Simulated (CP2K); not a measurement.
Geometry relaxation of ZnO (part 4 of 4)

Continued. System: ZnO (8 atoms in the cell). Method: DFTB (self-consistent charges), tables shipped with the program (CP2K 2026.2); 5×5×5 k-mesh. The structure derives from a Materials Project entry. The geometry comes from this level: r2SCAN.

Geometry of the input (Å; fractional positions):
```
5.5131  0.0000  0.0000
-0.0000  5.5131  0.0000
0.0000  0.0000  3.2488
Zn 0.1818  0.1818  0.5000
Zn 0.8182  0.8182  0.5000
Zn 0.6818  0.3182  0.0000
Zn 0.3182  0.6818  0.0000
O  0.8175  0.1825  0.5000
O  0.1825  0.8175  0.5000
O  0.6825  0.6825  -0.0000
O  0.3175  0.3175  -0.0000
```

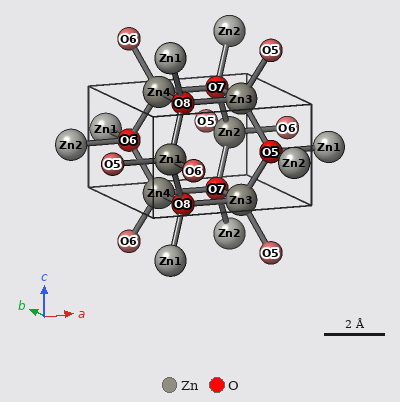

*The geometry at step 14 of the log (ball-and-stick view of the cell of the calculation, seen slightly off an axis; neighbours outside the cell are drawn fainter; atoms are numbered from 1 in the order of the input).*

**Log, continued**
```
 Extrapolation method: ASPC

 Number of electrons:                                                         72
 Number of occupied orbitals:                                                 36
 Number of molecular orbitals:                                                50

 Number of orbital functions:                                                 52
 Number of independent orbital functions:                                     52

 SCF WAVEFUNCTION OPTIMIZATION

  ------------------------------------------------------------------------------
     1 P_Mix/Diag. 0.30E+00    0.1     0.00002131       -31.0098430194 -3.10E+01
     2 P_Mix/Diag. 0.30E+00    0.1     0.00001280       -31.0098430223 -2.88E-09
     3 DIIS/Diag.  0.64E-10    0.1     0.00000894       -31.0098430243 -2.00E-09
     4 DIIS/Diag.  0.49E-11    0.1     0.00000076       -31.0098430290 -4.65E-09

  *** SCF run converged in     4 steps ***

  Core Hamiltonian energy:                                    -31.31278094778830
  Repulsive potential energy:                                   0.24175114132480
  Electronic energy:                                            0.06118677749737
  Dispersion energy:                                            0.00000000000000
  Electronic entropic energy:                                  -0.00000000000000
  Fermi energy:                                                -0.11863974505379

  Total energy:                                               -31.00984302896613
  Total energy (extrapolated to T->0):                        -31.00984302896613

 ENERGY| Total FORCE_EVAL ( QS ) energy [hartree]            -31.009843028964976

 FORCES| Atomic forces [hartree/bohr]
 FORCES|   Atom     x               y               z               |f|
 FORCES|      1 -1.18660911E-06 -1.18660062E-06  4.43737409E-12   1.67811270E-06
 FORCES|      2  1.18659920E-06  1.18660403E-06  4.65864908E-12   1.67810810E-06
 FORCES|      3 -1.16998442E-06  1.16996789E-06  4.77566904E-12   1.65459615E-06
 FORCES|      4  1.16997050E-06 -1.16998196E-06  4.79684574E-12   1.65459625E-06
 FORCES|      5 -4.40006573E-07  4.40021367E-07 -4.62944091E-12   6.22273724E-07
 FORCES|      6  4.40023513E-07 -4.40006447E-07 -4.56017698E-12   6.22275153E-07
 FORCES|      7  4.44539867E-07  4.44532365E-07 -4.95565661E-12   6.28669005E-07
 FORCES|      8 -4.44532978E-07 -4.44536620E-07 -4.52327287E-12   6.28667142E-07
 FORCES| Sum    -9.17235038E-17 -1.27935856E-17 -9.42062103E-18
 FORCES| Total atomic force                                       9.30893392E-17

 STRESS| Analytical stress tensor [bar]
 STRESS|                        x                   y                   z
 STRESS|      x        2.82723321881E+01   8.49342969318E-03   2.94507065552E-08
 STRESS|      y        8.49342969318E-03   2.82723335820E+01  -9.67878171730E-09
 STRESS|      z        2.94507065552E-08  -9.67878171730E-09   7.96831758370E+00
 STRESS| 1/3 Trace                                             2.15043277846E+01
 STRESS| Determinant                                           6.36927333798E+03

 STRESS| Eigenvectors and eigenvalues of the analytical stress tensor [bar]
 STRESS|                        1                   2                   3
 STRESS| Eigenvalues   7.96831758370E+00   2.82638394553E+01   2.82808263147E+01
 STRESS|      x          -0.000000001451      0.707135792684      0.707077768499
 STRESS|      y           0.000000000477     -0.707077768499      0.707135792684
 STRESS|      z           1.000000000000      0.000000001363      0.000000000688

 SPGR STRESS| Symmetrized stress tensor [GPa]
 SPGR STRESS|                        x                   y                   z
 SPGR STRESS|      x        2.82723328850E-03   0.00000000000E+00   4.53302445543E-29
 SPGR STRESS|      y        0.00000000000E+00   2.82723328850E-03  -4.53302445543E-29
 SPGR STRESS|      z        4.53302445543E-29  -4.53302445543E-29   7.96831758370E-04
 SPGR STRESS| 1/3 Trace                                             2.15043277846E-03
 SPGR STRESS| Determinant                                           6.36927391281E-09

 SPGR STRESS| Eigenvectors and eigenvalues of the symmetrized stress tensor [GPa]
 SPGR STRESS|                        1                   2                   3
 SPGR STRESS| Eigenvalues   7.96831758370E-04   2.82723328850E-03   2.82723328850E-03
 SPGR STRESS|      x           0.000000000000      1.000000000000      0.000000000000
 SPGR STRESS|      y           0.000000000000      0.000000000000      1.000000000000
 SPGR STRESS|      z           1.000000000000      0.000000000000      0.000000000000

 OPT| **************************************************************************
 OPT| Step number                                                             27
 OPT| Optimization method                                                   BFGS
 OPT| Total energy [hartree]                                      -31.0098430290
 OPT| Internal pressure [bar]                                      21.5043277846
 OPT| Effective energy change [hartree]                            -0.0000000107
 OPT| Predicted energy change [hartree]                            -0.0000000097
 OPT| Scaling factor                                                0.0003364942
 OPT| Step size                                                     0.0000772813
 OPT| Trust radius                                                  0.4724315332
 OPT| Decrease in energy                                                     YES
 OPT| Used time [s]                                                        0.698
 OPT|
 OPT| Maximum step size                                             0.0000772813
 OPT| Convergence limit for maximum step size                       0.0030000000
 OPT| Maximum step size is converged                                         YES
 OPT|
 OPT| RMS step size                                                 0.0000442093
 OPT| Convergence limit for RMS step size                           0.0015000000
 OPT| RMS step size is converged                                             YES
 OPT|
 OPT| Maximum gradient                                              0.0000067369
 OPT| Convergence limit for maximum gradient                        0.0003000000
 OPT| Maximum gradient is converged                                          YES
 OPT|
 OPT| RMS gradient                                                  0.0000019365
 OPT| Convergence limit for RMS gradient                            0.0003000000
 OPT| RMS gradient is converged                                              YES
 OPT|
 OPT| Pressure deviation [bar]                                     21.5043277846
 OPT| Pressure tolerance [bar]                                    300.0000000000
 OPT| Pressure is converged                                                  YES
 OPT| **************************************************************************
 OPT| Estimated peak process memory after this step [MiB]                    211

 *******************************************************************************
 ***                    GEOMETRY OPTIMIZATION COMPLETED                      ***
 *******************************************************************************

 write_final_structure: Optimization converged, writing XYZ file gladly:
  run-FINAL-1_27.xyz

 write_final_structure: Optimization converged, writing CIF file gladly:
  run-FINAL-1_27.cif

 write_final_structure: Done!

                    Reevaluating energy at the minimum

 CELL| Volume [angstrom^3]:                                           112.230828
 CELL| Vector a [angstrom]:       5.717     0.000     0.000   |a| =     5.716792
 CELL| Vector b [angstrom]:       0.000     5.717     0.000   |b| =     5.716792
 CELL| Vector c [angstrom]:       0.000     0.000     3.434   |c| =     3.434056
 CELL| Angle (b,c), alpha [degree]:                                    90.000000
 CELL| Angle (a,c), beta  [degree]:                                    90.000000
 CELL| Angle (a,b), gamma [degree]:                                    90.000000
 CELL| Numerically orthorhombic:                                             YES
 CELL| Periodicity                                                           XYZ

 Extrapolation method: ASPC

 Number of electrons:                                                         72
 Number of occupied orbitals:                                                 36
 Number of molecular orbitals:                                                50

 Number of orbital functions:                                                 52
 Number of independent orbital functions:                                     52

 SCF WAVEFUNCTION OPTIMIZATION

  ------------------------------------------------------------------------------
     1 P_Mix/Diag. 0.30E+00    0.1     0.00000189       -31.0098430285 -3.10E+01
     2 P_Mix/Diag. 0.30E+00    0.1     0.00000126       -31.0098430287 -1.32E-10
     3 DIIS/Diag.  0.47E-12    0.1     0.00000086       -31.0098430288 -9.23E-11

  *** SCF run converged in     3 steps ***

  Core Hamiltonian energy:                                    -31.31278113596515
  Repulsive potential energy:                                   0.24175114132480
  Electronic energy:                                            0.06118696588926
  Dispersion energy:                                            0.00000000000000
  Electronic entropic energy:                                  -0.00000000000000
  Fermi energy:                                                -0.11863953974366

  Total energy:                                               -31.00984302875109
  Total energy (extrapolated to T->0):                        -31.00984302875109

 ENERGY| Total FORCE_EVAL ( QS ) energy [hartree]            -31.009843028751089
```

**Trajectory as extended XYZ (Å, eV, eV/Å), 12 of the 27 frames kept, from step=0 to step=26**
```
8
Lattice="5.5358 0.0000 0.0000 0.0000 5.5358 0.0000 0.0000 0.0000 3.3157" Properties=species:S:1:pos:R:3:forces:R:3 step=0 energy=-842.02774
Zn    1.0078    1.0078    1.6579    0.2333   0.2333   0.0000
Zn    4.5280    4.5280    1.6579   -0.2333  -0.2333   0.0000
Zn    3.7757    1.7601    0.0000    0.2333  -0.2333   0.0000
Zn    1.7601    3.7757    0.0000   -0.2333   0.2333   0.0000
O     4.5253    1.0106    1.6579   -0.1200   0.1200   0.0000
O     1.0106    4.5253    1.6579    0.1200  -0.1200   0.0000
O     3.7785    3.7785    0.0000    0.1200   0.1200   0.0000
O     1.7574    1.7574    0.0000   -0.1200  -0.1200   0.0000
8
Lattice="5.6955 0.0000 0.0000 0.0000 5.6955 0.0000 0.0000 0.0000 3.8157" Properties=species:S:1:pos:R:3:forces:R:3 step=2 energy=-841.63163
Zn    1.0539    1.0539    1.9079    0.3387   0.3387   0.0000
Zn    4.6416    4.6416    1.9079   -0.3387  -0.3387   0.0000
Zn    3.9016    1.7939    0.0000    0.3387  -0.3387   0.0000
Zn    1.7939    3.9016    0.0000   -0.3387   0.3387   0.0000
O     4.6454    1.0500    1.9079   -0.2479   0.2479   0.0000
O     1.0500    4.6454    1.9079    0.2479  -0.2479   0.0000
O     3.8977    3.8977    0.0000    0.2479   0.2479   0.0000
O     1.7977    1.7977    0.0000   -0.2479  -0.2479   0.0000
8
Lattice="5.6331 0.0000 0.0000 0.0000 5.6331 0.0000 0.0000 0.0000 3.6016" Properties=species:S:1:pos:R:3:forces:R:3 step=5 energy=-843.61009
Zn    1.0452    1.0452    1.8008    0.1560   0.1560   0.0000
Zn    4.5878    4.5878    1.8008   -0.1560  -0.1560   0.0000
Zn    3.8618    1.7713    0.0000    0.1560  -0.1560   0.0000
Zn    1.7713    3.8618    0.0000   -0.1560   0.1560   0.0000
O     4.5923    1.0408    1.8008   -0.1207   0.1207   0.0000
O     1.0408    4.5923    1.8008    0.1207  -0.1207   0.0000
O     3.8573    3.8573    0.0000    0.1207   0.1207   0.0000
O     1.7757    1.7757    0.0000   -0.1207  -0.1207   0.0000
8
Lattice="5.6295 0.0000 0.0000 0.0000 5.6295 0.0000 0.0000 0.0000 3.5644" Properties=species:S:1:pos:R:3:forces:R:3 step=7 energy=-843.71601
Zn    1.0465    1.0465    1.7822    0.0916   0.0916   0.0000
Zn    4.5830    4.5830    1.7822   -0.0916  -0.0916   0.0000
Zn    3.8612    1.7682    0.0000    0.0916  -0.0916   0.0000
Zn    1.7682    3.8612    0.0000   -0.0916   0.0916   0.0000
O     4.5881    1.0414    1.7822   -0.0581   0.0581   0.0000
O     1.0414    4.5881    1.7822    0.0581  -0.0581   0.0000
O     3.8562    3.8562    0.0000    0.0581   0.0581   0.0000
O     1.7733    1.7733    0.0000   -0.0581  -0.0581   0.0000
8
Lattice="5.6640 0.0000 0.0000 0.0000 5.6640 0.0000 0.0000 0.0000 3.5252" Properties=species:S:1:pos:R:3:forces:R:3 step=9 energy=-843.76445
Zn    1.0585    1.0585    1.7626   -0.0594  -0.0594   0.0000
Zn    4.6054    4.6054    1.7626    0.0594   0.0594   0.0000
Zn    3.8905    1.7735    0.0000   -0.0594   0.0594   0.0000
Zn    1.7735    3.8905    0.0000    0.0594  -0.0594   0.0000
O     4.6137    1.0502    1.7626    0.1030  -0.1030   0.0000
O     1.0502    4.6137    1.7626   -0.1030   0.1030   0.0000
O     3.8822    3.8822    0.0000   -0.1030  -0.1030   0.0000
O     1.7817    1.7817    0.0000    0.1030   0.1030   0.0000
8
Lattice="5.7066 0.0000 0.0000 0.0000 5.7066 0.0000 0.0000 0.0000 3.4458" Properties=species:S:1:pos:R:3:forces:R:3 step=12 energy=-843.80364
Zn    1.0646    1.0646    1.7229   -0.1440  -0.1440   0.0000
Zn    4.6420    4.6420    1.7229    0.1440   0.1440   0.0000
Zn    3.9179    1.7887    0.0000   -0.1440   0.1440   0.0000
Zn    1.7887    3.9179    0.0000    0.1440  -0.1440   0.0000
O     4.6572    1.0494    1.7229    0.1790  -0.1790   0.0000
O     1.0494    4.6572    1.7229   -0.1790   0.1790   0.0000
O     3.9027    3.9027    0.0000   -0.1790  -0.1790   0.0000
O     1.8039    1.8039    0.0000    0.1790   0.1790   0.0000
8
Lattice="5.7072 0.0000 0.0000 0.0000 5.7072 0.0000 0.0000 0.0000 3.4435" Properties=species:S:1:pos:R:3:forces:R:3 step=14 energy=-843.81652
Zn    1.0549    1.0549    1.7218    0.0203   0.0203   0.0000
Zn    4.6523    4.6523    1.7218   -0.0203  -0.0203   0.0000
Zn    3.9084    1.7987    0.0000    0.0203  -0.0203   0.0000
Zn    1.7987    3.9084    0.0000   -0.0203   0.0203   0.0000
O     4.6700    1.0372    1.7218   -0.0072   0.0072   0.0000
O     1.0372    4.6700    1.7218    0.0072  -0.0072   0.0000
O     3.8908    3.8908    0.0000    0.0072   0.0072   0.0000
O     1.8164    1.8164    0.0000   -0.0072  -0.0072   0.0000
8
Lattice="5.7211 0.0000 0.0000 0.0000 5.7211 0.0000 0.0000 0.0000 3.4292" Properties=species:S:1:pos:R:3:forces:R:3 step=17 energy=-843.81920
Zn    1.0568    1.0568    1.7146    0.0116   0.0116   0.0000
Zn    4.6643    4.6643    1.7146   -0.0116  -0.0116   0.0000
Zn    3.9173    1.8038    0.0000    0.0116  -0.0116   0.0000
Zn    1.8038    3.9173    0.0000   -0.0116   0.0116   0.0000
O     4.6846    1.0365    1.7146   -0.0032   0.0032   0.0000
O     1.0365    4.6846    1.7146    0.0032  -0.0032   0.0000
O     3.8970    3.8970    0.0000    0.0032   0.0032   0.0000
O     1.8241    1.8241    0.0000   -0.0032  -0.0032   0.0000
8
Lattice="5.7168 0.0000 0.0000 0.0000 5.7168 0.0000 0.0000 0.0000 3.4343" Properties=species:S:1:pos:R:3:forces:R:3 step=19 energy=-843.82073
Zn    1.0568    1.0568    1.7172    0.0067   0.0067   0.0000
Zn    4.6600    4.6600    1.7172   -0.0067  -0.0067   0.0000
Zn    3.9151    1.8016    0.0000    0.0067  -0.0067   0.0000
Zn    1.8016    3.9151    0.0000   -0.0067   0.0067   0.0000
O     4.6796    1.0372    1.7172    0.0035  -0.0035   0.0000
O     1.0372    4.6796    1.7172   -0.0035   0.0035   0.0000
O     3.8956    3.8956    0.0000   -0.0035  -0.0035   0.0000
O     1.8212    1.8212    0.0000    0.0035   0.0035   0.0000
8
Lattice="5.7169 0.0000 0.0000 0.0000 5.7169 0.0000 0.0000 0.0000 3.4339" Properties=species:S:1:pos:R:3:forces:R:3 step=21 energy=-843.82075
Zn    1.0570    1.0570    1.7169    0.0049   0.0049   0.0000
Zn    4.6599    4.6599    1.7169   -0.0049  -0.0049   0.0000
Zn    3.9154    1.8015    0.0000    0.0049  -0.0049   0.0000
Zn    1.8015    3.9154    0.0000   -0.0049   0.0049   0.0000
O     4.6798    1.0371    1.7169    0.0042  -0.0042   0.0000
O     1.0371    4.6798    1.7169   -0.0042   0.0042   0.0000
O     3.8955    3.8955    0.0000   -0.0042  -0.0042   0.0000
O     1.8214    1.8214    0.0000    0.0042   0.0042   0.0000
8
Lattice="5.7167 0.0000 0.0000 0.0000 5.7167 0.0000 0.0000 0.0000 3.4340" Properties=species:S:1:pos:R:3:forces:R:3 step=24 energy=-843.82080
Zn    1.0585    1.0585    1.7170   -0.0004  -0.0004   0.0000
Zn    4.6582    4.6582    1.7170    0.0004   0.0004   0.0000
Zn    3.9168    1.7999    0.0000   -0.0004   0.0004   0.0000
Zn    1.7999    3.9168    0.0000    0.0004  -0.0004   0.0000
O     4.6808    1.0358    1.7170    0.0009  -0.0009   0.0000
O     1.0358    4.6808    1.7170   -0.0009   0.0009   0.0000
O     3.8942    3.8942    0.0000   -0.0009  -0.0009   0.0000
O     1.8225    1.8225    0.0000    0.0009   0.0009   0.0000
8
Lattice="5.7168 0.0000 0.0000 0.0000 5.7168 0.0000 0.0000 0.0000 3.4341" Properties=species:S:1:pos:R:3:forces:R:3 step=26 energy=-843.82081
Zn    1.0585    1.0585    1.7170   -0.0001  -0.0001   0.0000
Zn    4.6583    4.6583    1.7170    0.0001   0.0001   0.0000
Zn    3.9169    1.7999    0.0000   -0.0001   0.0001   0.0000
Zn    1.7999    3.9169    0.0000    0.0001  -0.0001   0.0000
O     4.6811    1.0357    1.7170    0.0000   0.0000   0.0000
O     1.0357    4.6811    1.7170    0.0000   0.0000   0.0000
O     3.8941    3.8941    0.0000    0.0000   0.0000   0.0000
O     1.8227    1.8227    0.0000    0.0000   0.0000   0.0000
```

**Results in brief**

```csv
quantity,value
outcome,converged
space group (tolerance 0.01 Å),P4₂/mnm (136)
free energy,−843.8208 eV
pressure,0.00 GPa
final volume,112.23 Å³
largest force (length of the vector) at the end,under 0.001 eV/Å
final cell,"a = 5.717 Å, b = 5.717 Å, c = 3.434 Å, α = 90.00°, β = 90.00°, γ = 90.00°"
hardware,"2 threads of Arm Neoverse V2, 24 GiB of memory available, shared host"
wall time,34 s (CPU time 60 s)
peak memory,0.2 GiB
```
